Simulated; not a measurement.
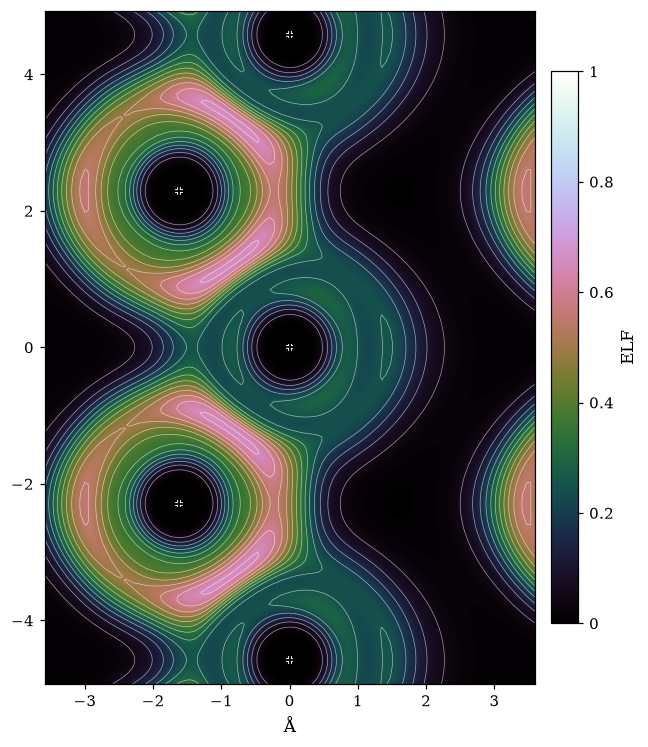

The electron localisation function on a plane through atoms (crosses mark nuclei in the plane).

Theory: DFT, PBE, PAW with the program's default frozen-core files, scalar-relativistic.

Candidates:
A. YN, a = 3.45 Å, b = 3.45 Å, c = 4.78 Å, α = 90.00°, β = 90.00°, γ = 90.00°. Space group I4/mmm; changed on purpose from its base cell (zz strain of -2 %, PAW files); computed pressure about 7 GPa in this cell.
B. InSb, a = 6.48 Å, b = 6.48 Å, c = 6.48 Å, α = 90.00°, β = 90.00°, γ = 90.00°. Space group F-43m; computed pressure about 3 GPa in this cell.

**Which system is this?**

Candidate B: InSb on the (101) plane of the conventional cell, which holds In and Sb. In–Sb (2.81 Å): the ELF peaks at about 0.65 between the atoms.

Timing: of two timed runs behind this (inputs of 2 atoms), the shorter took 3.2 s of wall time and the longer 21 s, on one thread of Arm Neoverse V1. The hosts were shared, so the times are rough. The program was a development build.
